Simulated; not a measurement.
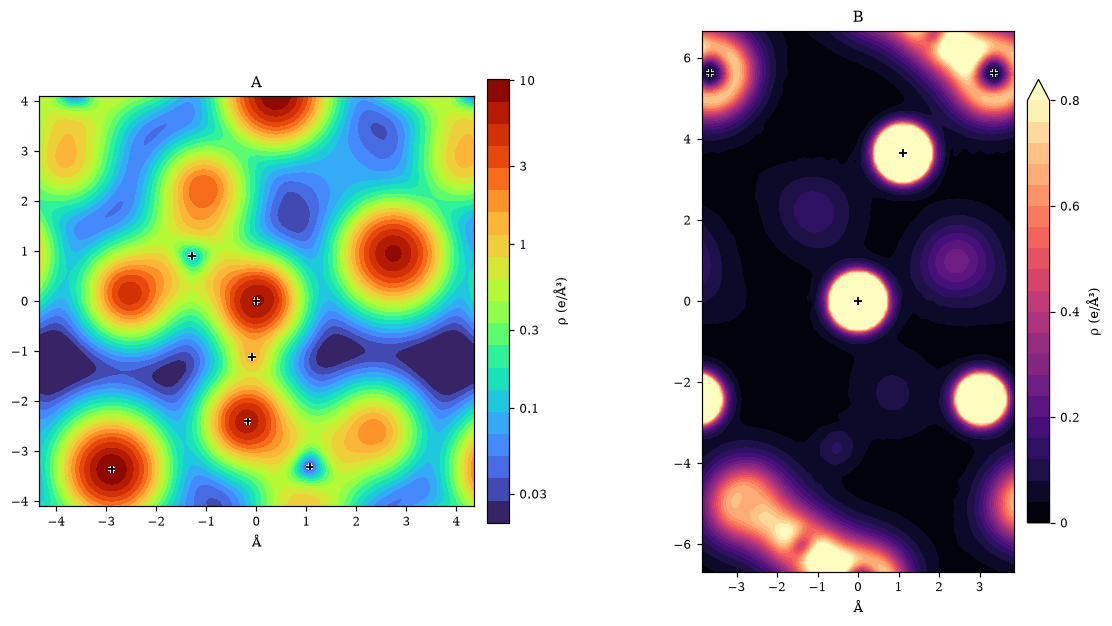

The valence pseudo-density of 2 systems, each on a plane through atoms (crosses mark nuclei in the plane).

Theory: DFT, PBE, plane-wave PAW, default files, scalar-relativistic.

System 1: PHPbO$_{4}$, the (111) plane of the conventional cell. Space group Pc; a structure from a database of computed crystals, not necessarily the ambient phase.

```
H P Pb O
1.0
     4.78945    0.00000    0.00000
     0.00000    6.63485    0.00000
    -0.68542    0.00000    5.81274
H P Pb O
2 2 2 8
Cartesian
  2.4092 3.2397 0.0095
  2.0665 3.3951 2.9158
  1.8541 5.2372 4.3600
  2.1968 1.3976 1.4536
  4.2728 1.3379 4.3372
  4.6155 5.2970 1.4308
  1.1425 4.3132 5.3926
  2.5779 4.3379 3.2732
  2.9206 2.2970 0.3668
  1.4852 2.3217 2.4863
  0.8085 6.1151 3.6330
  2.9405 6.0818 5.0658
  3.2832 0.5531 2.1594
  1.1512 0.5197 0.7266
```

System 2: Na$_{3}$BP$_{2}$, the (011) plane of the conventional cell. Space group P2₁/c; a structure from a database of computed crystals, not necessarily the ambient phase.

```
Na B P
1.0
     7.00918    0.00000    0.00000
     0.00000    9.30552    0.00000
    -3.27132    0.00000    8.55651
Na B P
12 4 8
Cartesian
  2.4856 2.6670 6.9959
  -1.4938 0.6451 8.3681
  0.1419 4.0077 4.0898
  3.5960 5.2978 4.4667
  3.4555 9.0533 5.2298
  -1.3533 4.4006 7.6049
  0.2824 0.2522 3.3267
  5.0912 4.9049 0.9516
  4.1213 1.9858 2.7176
  1.2522 6.6386 1.5606
  5.2317 8.6605 0.1884
  -0.3834 7.3197 5.8389
  -0.6559 1.5943 5.8376
  2.7581 6.2471 6.9972
  0.9798 3.0584 1.5593
  4.3937 7.7112 2.7189
  2.3730 4.0814 1.9821
  3.0005 8.7342 2.2961
  1.3649 5.2241 6.5744
  0.7373 0.5714 6.2604
  4.9117 2.5638 5.4363
  -2.8095 7.2165 7.3985
  -1.1739 6.7418 3.1202
  6.5474 2.0890 1.1580
```

> Which map belongs to which system?

Panel A is system 1, PHPbO$_{4}$: the plane holds H, P, Pb and O. O–H (1.13 Å): ρ at the midpoint is about 2.7 e/Å³. Panel B is system 2, Na$_{3}$BP$_{2}$: the plane holds Na and P.

Run times: of two timed runs behind this (inputs of 14 to 24 atoms), the shorter took 46 s of wall time and the longer 60 s, on one thread of Intel Xeon 6975P-C (Granite Rapids) or Intel Xeon Platinum 8375C (Ice Lake). Launch command: `dft run input.yaml --threads 1 --pin off --max-ram 2560MiB --backend cpu --events-out ev --progress --plain --runs-dir out`. The hosts were shared, so the times are rough. The program was a development build.
